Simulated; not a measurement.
**A Fermi-surface study of ScAu2 (space group I4/mmm, No. 139)**

```
Sc Au
1.0
    -1.77209    1.77209    4.38851
     1.77209   -1.77209    4.38851
     1.77209    1.77209   -4.38851
Sc Au
1 2
Direct
  0.00000 0.00000 0.00000
  0.66311 0.66311 0.00000
  0.33689 0.33689 0.00000
```

The calculation used DFT PBE, scalar-relativistic, plane waves, PAW; levels and slopes on a dense k mesh at the converged density. No spin polarisation. The levels come from a k mesh of 24×24×24 points. Cell and positions as given, without relaxation. The cell comes from a database of computed structures, not from a measurement.

## 1. The sheets

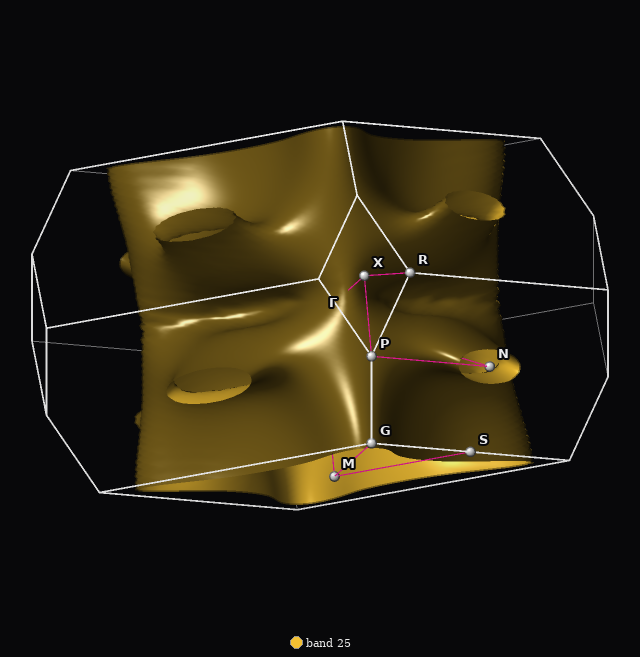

The figure shows the computed Fermi surface of this crystal. One band crosses. The brighter face of a sheet looks towards empty states.

Question: Describe the Fermi surface sheet by sheet.

Answer: One band crosses the Fermi level; this is a three-dimensional metal.

Band 25: a multiply connected open sheet, with filled and empty regions both running through the repeated zones in all directions (the band is filled at X and P and empty at Γ, M and N).

## 2. Cuts and bands

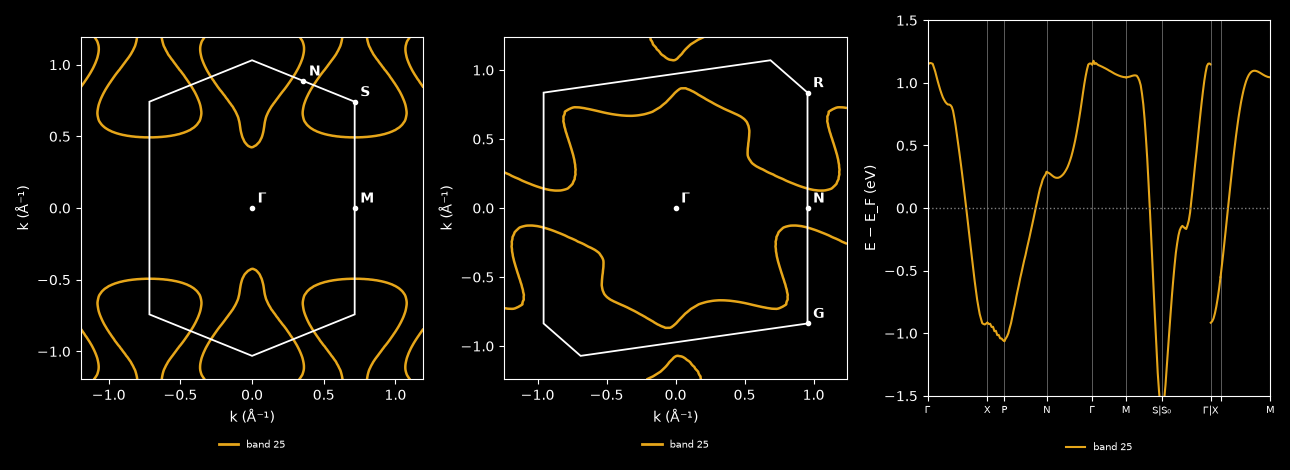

This crystal: cuts through the Fermi surface in the plane through Γ, M and N and the plane through Γ, N and R, and the bands that cross the Fermi level.

Question: Give each band's level at the labelled points, in eV from the Fermi level.

Answer:
| band | Γ | M | X | P | N |
| --- | --- | --- | --- | --- | --- |
| band 25 | +1.15 | +1.04 | −0.92 | −1.06 | +0.29 |

Negative values are filled states.

## 3. Speeds

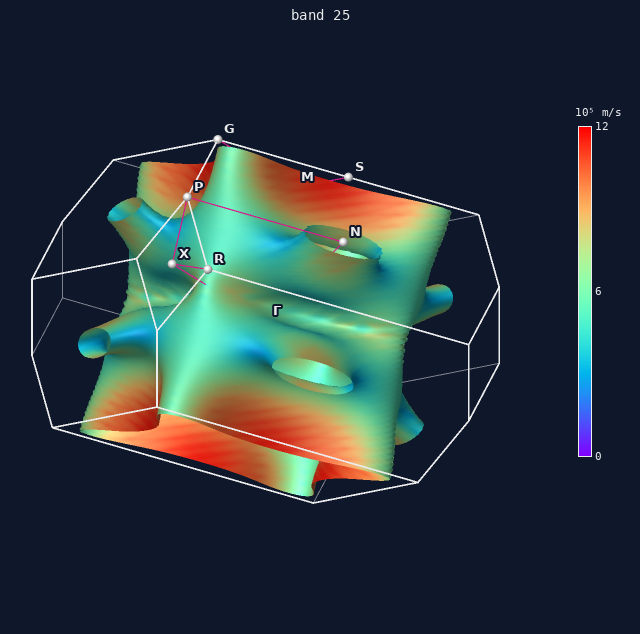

Fermi surface of this crystal, coloured by the Fermi speed.

Question: Give the range and mean of the Fermi speed for each band.

Answer: Band 25: 3.6 to 11 × 10⁵ m/s over most of the sheet, 6.0 × 10⁵ m/s on average over states.

## 4. Weight on the atoms

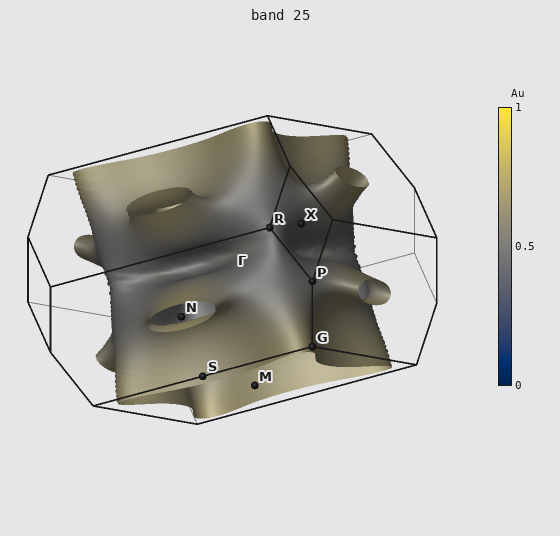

Fermi surface of this crystal, coloured by the weight of the states on Au (Voronoi cells).

Question: On which elements do the states at the Fermi level lie?

Answer: Band 25: Au (55 %) and Sc (45 %).

Spin-orbit coupling is left out; with Au it can split, shift or remove sheets. The mesh is coarse (steps of 0.10 Å⁻¹). Necks and pockets thinner than about two mesh steps aren't resolved, so separate pockets may in truth be joined.

The run (self-consistency and the dense mesh) took 84 s on 1 thread of Arm Neoverse V2 (shared host), peak memory 1 GiB.
